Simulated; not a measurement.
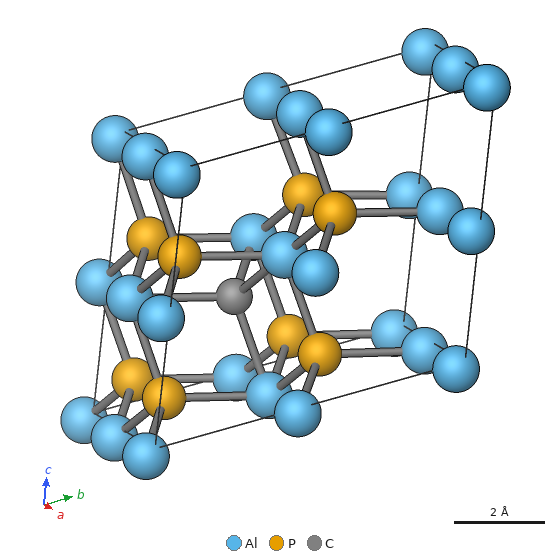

Structure drawing (ball-and-stick), viewed slightly off an axis. The box is the supercell; atoms on or close to its faces, edges and corners are drawn wherever they repeat. The host is AlP, in a cell of 16 sites, and the cell carries a charge of +2.

Question: How does this supercell depart from the perfect host?

Answer: An interstitial carbon atom. It is bonded to four Al in a tetrahedral arrangement at about 2.4 Å.

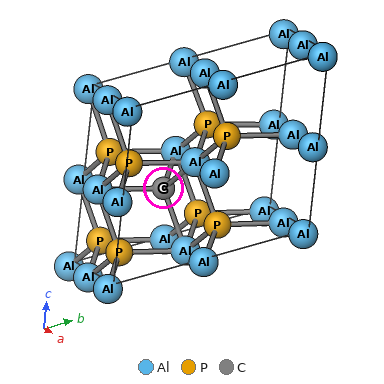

The same cell with a ring at the defect's site.

The atoms were relaxed in the host's cell with the program, DFT PBE, scalar-relativistic, plane waves, PAW.

Cost: the PBE relaxation behind this (17 atoms in its input) needed 4.5 s of wall time on 4 threads of Arm Neoverse V1, with a peak memory of 0.63 GiB. The machine was shared, and the program was a development build.
